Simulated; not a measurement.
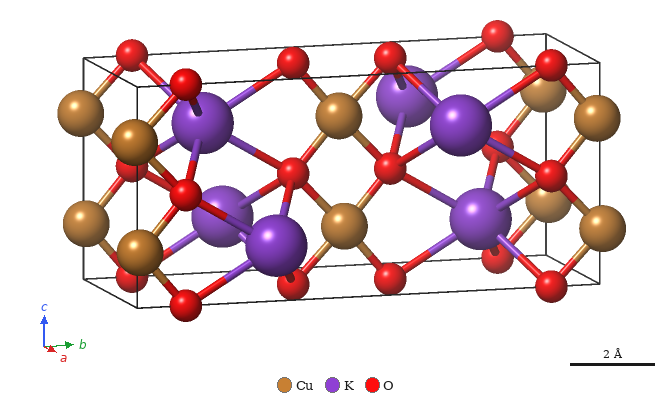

Figure: ball-and-stick view slightly off an axis. The outline marks the conventional unit cell.

Treated as bonds: Cu–O up to 2.24 Å, K–O up to 3.34 Å (cut-off distances).

The composition is KCuO₂.

> What lies around K?

Six O at about 2.6 to 2.8 Å. Some metal-metal contacts may not be counted.

> Give the coordination environment of O.

Three K and two Cu in a distorted trigonal bipyramidal arrangement (about 2.6 to 2.8 Å to K, 1.8 to 1.9 Å to Cu).

> How far does the bonding extend?

With all bonds counted the structure is a three-dimensional framework. Leaving out the bonds to K, what remains is CuO2 chains along [001].

The model is a structure as deposited in the Crystallography Open Database, scaled to 98.7 % of the listed volume; its atoms and cell weren't optimised. An electronic-structure calculation with the program was run on it.

At this level of theory the cell isn't at rest (forces up to 1.9 eV/Å), so its distances can differ from those at equilibrium, the more so the softer the solid.

Timing: the run behind this (8 atoms in its input) took 1.8 min on one thread (processor not recorded). The program was a development build.
